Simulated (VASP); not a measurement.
**Energy of SnS along an even scaling of the cell**

System: SnS (2 atoms in the cell).
Method: Kohn-Sham DFT of a periodic cell, PBE, VASP PAW PBE potentials, recommended, no spin polarisation (VASP 6.6.1).

The 7 runs differ only in the geometry, by an even scaling of the cell at fixed fractional positions. The structure derives from an entry of the Crystallography Open Database.

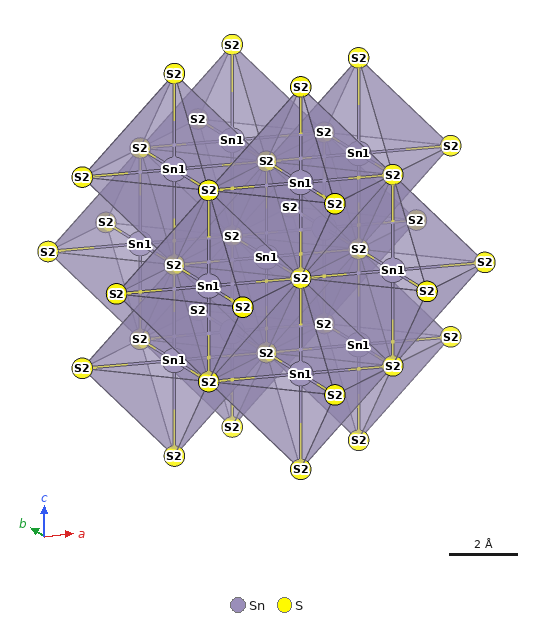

Figure 1. The structure of run 4 (polyhedral view of the cell 4 times as large as that of the calculation, set on its symmetry axes, seen slightly off an axis; polyhedra are completed across the faces of the cell; atoms are numbered from 1 in the order of the input).

### INCAR of run 4
```
SYSTEM = SnS
ALGO = Normal
EDIFF = 1E-7
ENCUT = 520
GGA = PE
ISIF = 2
ISMEAR = -1
LASPH = .True.
LCHARG = .False.
LREAL = .False.
LWAVE = .False.
NBANDS = 17
NELM = 100
PREC = Accurate
SIGMA = 0.05
```

### KPOINTS of run 4
```
k-points
0
Gamma
  8 8 8
  0 0 0
```

### POSCAR of run 4
```
SnS
1.0
    0.0000000000      2.9000000000      2.9000000000
    2.9000000000      0.0000000000      2.9000000000
    2.9000000000      2.9000000000      0.0000000000
Sn S
1 1
Direct
    0.5000000000      0.5000000000      0.5000000000
    0.0000000000      0.0000000000      0.0000000000
```

Command:
```bash
cat potpaw_PBE.64/Sn_d/POTCAR potpaw_PBE.64/S/POTCAR > POTCAR
mpirun -np 1 vasp_std > vasp.out
```

Run 3 has the same physical settings and fractional positions; its lattice vectors (Å) are:
```
   0.000000    2.880536    2.880536
   2.880536    0.000000    2.880536
   2.880536    2.880536    0.000000
```

### Results, with one run withheld

| run | volume per atom (Å³) | free energy per atom, from the lowest run given (meV) | pressure (GPa) | gap on the mesh (eV) |
| --- | --- | --- | --- | --- |
| 1 | 22.926 | 32.24 | 5.40 | 0.71 |
| 2 | 23.413 | 17.98 | 3.88 | 0.68 |
| 3 | 23.901 | ? | ? | ? |
| 4 | 24.389 | 2.25 | 1.25 | 0.63 |
| 5 | 24.877 | 0.00 | 0.12 | 0.53 |
| 6 | 25.365 | 1.03 | −0.89 | 0.44 |
| 7 | 25.852 | 5.02 | −1.82 | 0.36 |

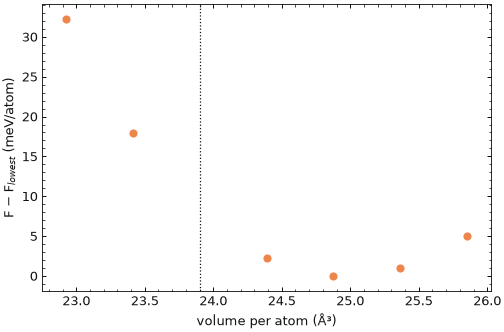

Figure 2. Free energy per atom of the runs given; the dotted line marks run 3.

What should run 3 give?

A cubic polynomial in V^(−2/3) (the Birch–Murnaghan form), fitted to the 6 runs given, misses them by under 0.01 meV per atom. With x = V^(−2/3) − 0.11876 Å⁻², it reads F = 1.8943 + 2317.5 x + 6.9224e+05 x² + 2.0604e+05 x³ (meV per atom). At run 3 it gives 8.11 meV per atom, and the run itself gives 8.11. The slope of the fit gives a pressure −dF/dV of 2.56 GPa there, and the run prints 2.50 GPa. The two needn't agree exactly: the fit is approximate, and the printed stress carries an error of its own. The fit has its minimum at 24.960 Å³ per atom, where V d²F/dV² gives 54.1 GPa: the bulk modulus at this level, since symmetry fixes the shape and the positions. The gap on the mesh goes, without turning, from 0.71 eV in run 1 to 0.36 eV in run 7; run 3 has 0.66 eV. These are gaps of this functional on this mesh, which can miss the band edges; they aren't the measured gap.

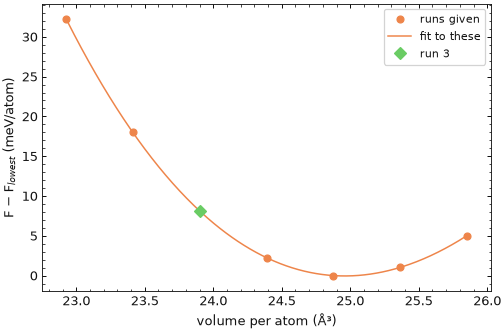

Figure 3. The fit and the withheld run.

### OSZICAR and lines of OUTCAR (run 3)
```
N       E                     dE             d eps       ncg     rms          rms(c)
DAV:   1     0.131181729620E+03    0.13118E+03   -0.10165E+04   996   0.155E+03
DAV:   2     0.357139318598E+01   -0.12761E+03   -0.12340E+03  1042   0.350E+02
DAV:   3    -0.879516545557E+01   -0.12367E+02   -0.12287E+02  1282   0.930E+01
DAV:   4    -0.907516458662E+01   -0.28000E+00   -0.27968E+00  1167   0.148E+01
DAV:   5    -0.908185714598E+01   -0.66926E-02   -0.66917E-02  1349   0.237E+00    0.614E+00
DAV:   6    -0.876360008639E+01    0.31826E+00   -0.86748E-01  1456   0.527E+00    0.406E+00
DAV:   7    -0.876477017314E+01   -0.11701E-02   -0.10188E-01  1154   0.153E+00    0.201E+00
DAV:   8    -0.876662822456E+01   -0.18581E-02   -0.10921E-02  1184   0.903E-01    0.120E-01
DAV:   9    -0.876650087268E+01    0.12735E-03   -0.17068E-03  1454   0.305E-01    0.680E-02
DAV:  10    -0.876661960978E+01   -0.11874E-03   -0.26074E-04  1137   0.910E-02    0.225E-02
DAV:  11    -0.876662650059E+01   -0.68908E-05   -0.16072E-05  1303   0.358E-02    0.951E-03
DAV:  12    -0.876662669130E+01   -0.19070E-06   -0.14520E-06  1279   0.157E-02    0.299E-03
DAV:  13    -0.876662658634E+01    0.10496E-06   -0.11561E-07   898   0.390E-03    0.641E-04
DAV:  14    -0.876662651954E+01    0.66792E-07   -0.33573E-08   822   0.158E-03
   1 F= -.87666265E+01 E0= -.87666056E+01  d E =-.418835E-04
[... from OUTCAR:]
  free energy    TOTEN  =        -8.76662652 eV
  energy without entropy =       -8.76658464  energy(sigma->0) =       -8.76660558
 E-fermi :   7.1409     XC(G=0):  -9.9158     alpha+bet :-11.8423
  free  energy   TOTEN  =        -8.7666265195 eV
  energy  without entropy=       -8.7665846360  energy(sigma->0) =       -8.76660558
```

Wall times with 2 atoms in the input: PBE single point, 11 s; PBE equation of state (6 runs), 20 to 26 s each. They ran on one MPI rank of Intel Xeon Platinum 8488C (Sapphire Rapids). This isn't a like-for-like benchmark. The hosts were shared, so the times are rough.
